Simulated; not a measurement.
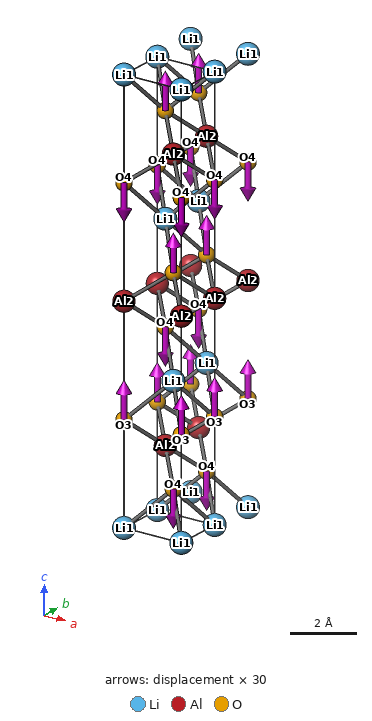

A symmetric starting cell of LiAlO₂. The purple arrows show how the atoms are displaced (without the part that the change of the cell carries along), magnified 30 times. Besides, the cell is strained by −1.9 % along c and −0.4 % across it (volume −2.8 %). Style: ball-and-stick. Shown: the conventional cell (3 times the calculation's cell), repeated 1 × 2 × 1 with one cell outlined, slightly off an axis. Lengths and directions refer to the drawn axes.

Computed with DFT PBEsol, scalar-relativistic, plane waves, PAW. (plane-wave cutoff 420 eV; k-point mesh 9 × 9 × 9; occupations gaussian; smearing width 0.02 eV; no spin polarisation)

**How are the atoms displaced, and what does the calculation give?**

The O atoms are displaced by 0.04 Å relative to the cell: O3 0.04 Å along +c. No relaxation follows. The starting cell wasn't computed here and needn't be at equilibrium, so the pressure needn't be due to the change alone. The pressure is 4.0 GPa (not all of it need come from the change, since the unchanged cell can be under pressure at this level too). The principal stresses (compression positive) are 4.3 GPa along c and 3.9 GPa across it. The largest forces, 0.48 eV/Å, act on O3 and O4; on O3 it points along −c. The forces point straight back along the displacements (cosine −1.00). Among the bonded contacts that change: Li–O 2.095 → 2.047 Å, Al–O 1.906 → 1.912 Å. The space group stays R-3m (No. 166).

Time and hardware: the PBEsol single point behind this (4 atoms in its input) needed 5.5 s of wall time on one thread (processor not recorded). Command: `dft run input.yaml --threads 1 --pin off --max-ram 1331MiB --backend cpu --events-out ev --progress --plain --runs-dir out`. The program was a development build.
